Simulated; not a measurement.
**AlGaN2: density, localisation and related maps**

Input

```
crystal:
  lattice:
    - [-3.1466088234, 0.0, 0.0]
    - [0.0, 5.4500863537, 0.0]
    - [1.5733044117, -2.7250431768, -5.0963961536]
  atoms:
    - { symbol: Al, position: [-0.0002509537, 0.0002370234, 0.0004740468] }
    - { symbol: Al, position: [0.5007250005, 0.5002370234, 0.0004740468] }
    - { symbol: Ga, position: [0.2641079162, 0.9180624848, 0.5027916362] }
    - { symbol: Ga, position: [0.73868372, 0.4180624848, 0.5027916362] }
    - { symbol: "N", position: [0.4443262993, 0.1103960734, 0.8874588135] }
    - { symbol: "N", position: [0.9431325142, 0.6103960734, 0.8874588135] }
    - { symbol: "N", position: [0.1775122802, 0.1864377467, 0.3728754934] }
    - { symbol: "N", position: [0.6953632132, 0.6864377467, 0.3728754934] }
basis:
  ecutwfc: 520.0
kpoints:
  mp_grid: { grid: [8, 8, 8] }
hamiltonian:
  xc: pbesol
  pseudopotentials: { kind: paw, paw: { folder: soft_1 } }
scf:
  occupations: { method: gaussian, width: 0.05 }
output:
  forces: true
  stress: true
  eigenvalues: true
  write_density: true
  write_potential: true
  elf: true
  volumetric_format: npy
```

Command:

```sh
dft run input.yaml --threads 2 --pin off --max-ram 4096MiB --backend cpu --events-out ev --progress --plain --runs-dir out
```

Below, planes, directions and counts refer to the conventional cell (a = 11.56 Å, b = 3.15 Å, c = 5.45 Å, α = 90.00°, β = 118.13°, γ = 90.00°).

Space group Cc; a point of a scan over the structure, not its minimum; a cell that goes back to a database of computed crystals (as listed there, or changed since), not necessarily the ambient phase; not relaxed (largest force 0.3 eV/Å); PAW files of the earlier set (soft_1).

Level of theory: DFT PBEsol, scalar-relativistic, plane waves, PAW.

In a PAW calculation such maps are meaningful between the atoms, not at the nuclei.

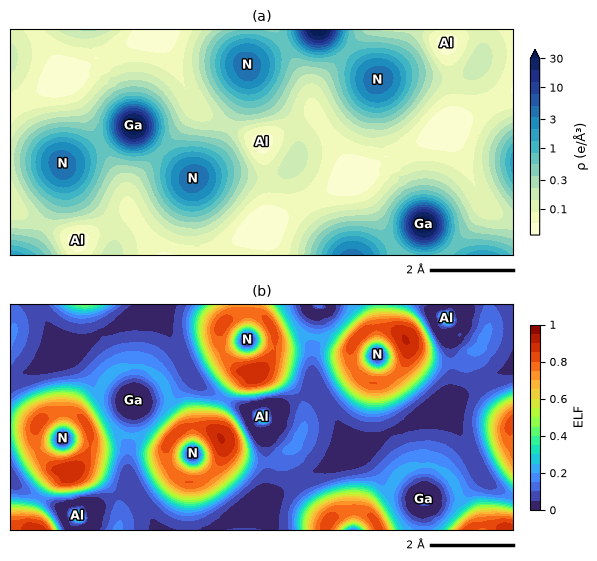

Figure 1. (a) valence charge density (pseudo); (b) electron localisation function on the (010) plane of the conventional cell.

### Describe what can be read from this map.

The section cuts through Al, Ga and N sites. Al–N (1.90 Å): the density is about 0.69 e/Å³ at the midpoint; the ELF peaks at about 0.90 between the atoms (a shared but strongly polarised pair). Ga–N (1.93 Å): ρ is about 0.75 e/Å³ halfway; the ELF peaks at about 0.85 in the valence shell of N, 0.7 Å from its nucleus, and is about 0.45 at the midpoint. Between the atoms the lowest density in this plane is 0.04 e/Å³.

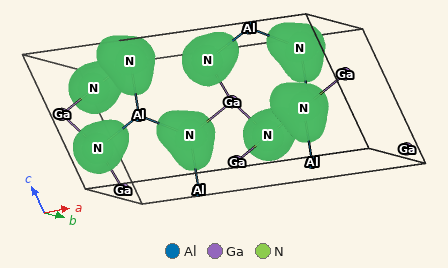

Figure 2. Isosurface of the electron localisation function at 0.75 (green), seen at an oblique angle. Only the valence region is drawn (cores and ρ < 0.01 e/Å³ removed). Sticks mark near contacts.

### Identify the bonds, lone pairs and shells in this picture.

The ELF exceeds this value in eight regions on N in which the atom's valence shell and bonds are merged, counted in one cell of 16 atoms. Regions shared between cells count once. Along the contacts the grid gives the following. Ga–N (1.92 Å): the ELF peaks at about 0.85 in the valence shell of N, 0.7 Å from its nucleus, and is about 0.50 at the midpoint.

### Does the calculation give a band gap?

It is gapped, with a Kohn–Sham gap of 2.8 eV at the computed k-points, an upper bound to the gap of this method.

Time and hardware: the PBEsol single point behind this (8 atoms in its input) took 70 s of wall time on 2 threads of Arm Neoverse N1, with a peak memory of 0.67 GiB. The host was shared with other jobs. The program was a development build.
